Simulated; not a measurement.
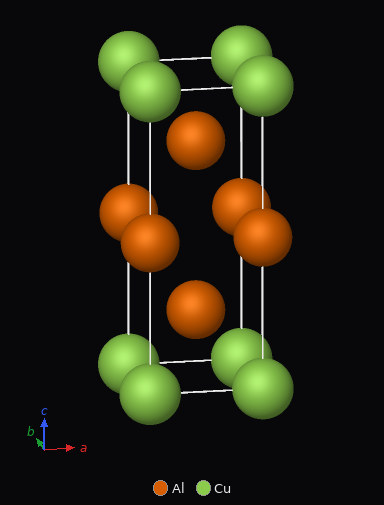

This spheres-only model is shown slightly off an axis. The edges of the conventional unit cell are marked. Cell: a = 2.78 Å, b = 2.78 Å, c = 7.60 Å, α = 90.00°, β = 90.00°, γ = 90.00°.

Origin of the cell: a structure listed in the Materials Project. Earlier steps of the study may have refined or changed the cell and positions. A calculation with the program used it as input.

Q: Notes on the structure:

A: The structure is one of Al3Cu. Symmetry: P4/mmm (No. 123), primitive tetragonal lattice. The cell comprises 1 formula unit: 3 Al, 1 Cu.

Calculation details: DFT PBEsol, scalar-relativistic, plane waves, PAW; wavefunction cutoff 420 eV, k-points on a 16×16×6 grid, Gaussian smearing of 0.1 eV, no spin polarisation.

Q: What is the band gap, if any?

A: No gap: in this calculation bands cross the Fermi level.

Q: List the Bader charges.

A: Al +0.02 to +0.61 e; Cu -1.25 e.

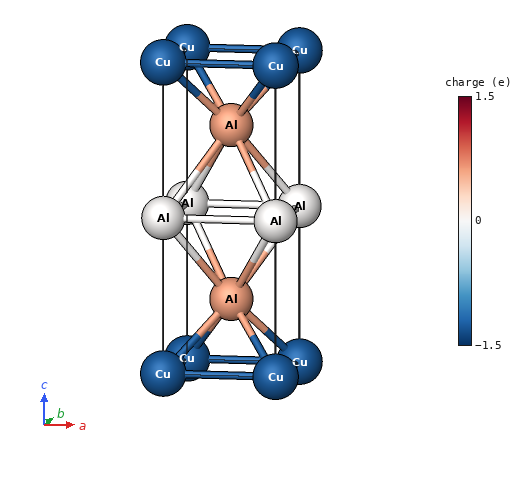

The atoms coloured by those charges. The run's cell of 4 atoms is drawn.

Q: Has the structure come to rest?

A: Yes. All forces vanish to within 0.01 eV/Å. The pressure is 0.0 GPa, close to zero.

Cost: a run of the PBEsol single point behind this (4 atoms in its input) took 50 s of wall time on one thread of Arm Neoverse V2, with a peak memory of 0.6 GiB. Command: `dft run input.yaml --threads 1 --pin off --max-ram 2560MiB --backend cpu --events-out ev --progress --plain --runs-dir out`. The host was shared with other jobs. The program was a development build.
